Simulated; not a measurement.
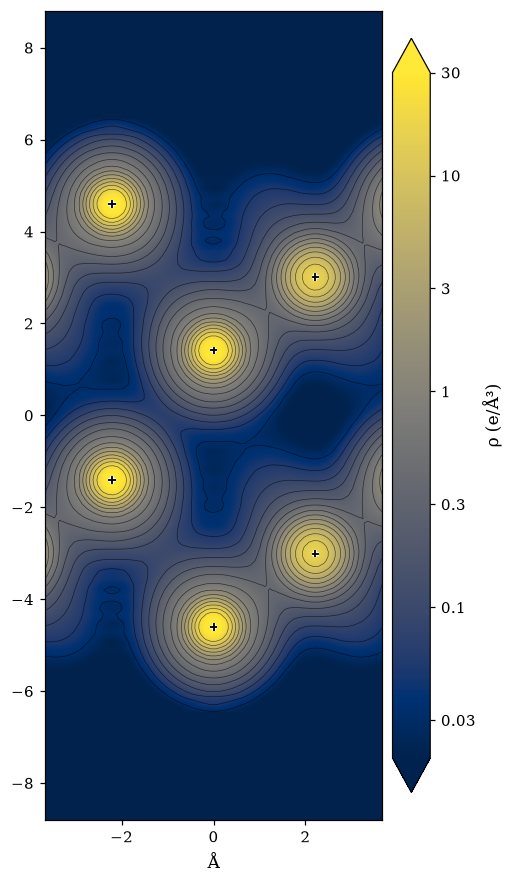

The valence electron density on a plane through atoms (crosses mark nuclei in the plane).

Theory: DFT PBE+D3(BJ), scalar-relativistic, plane waves, PAW.

Candidates:
A. TiB, a = 6.04 Å, b = 3.02 Å, c = 4.51 Å, α = 90.00°, β = 90.00°, γ = 90.00°. Space group Pnma; computed without spin polarisation.
B. SnSe₂ (slab), a = 3.84 Å, b = 3.84 Å, c = 24.20 Å, α = 90.00°, β = 90.00°, γ = 120.00°. 

### Which candidate gave the map?

Candidate B: SnSe₂ on the (110) plane of the calculation cell, a cut from vacuum to vacuum, which holds Se and Sn. Sn–Se (2.73 Å): ρ at the midpoint is about 0.38 e/Å³.

Cost: of two timed runs behind this, the shorter needed 43 s of wall time and the longer 4.1 min, on 1 to 2 threads of AMD EPYC (Zen 3) or Intel Xeon at 2.7 GHz. Shared hosts; development build.
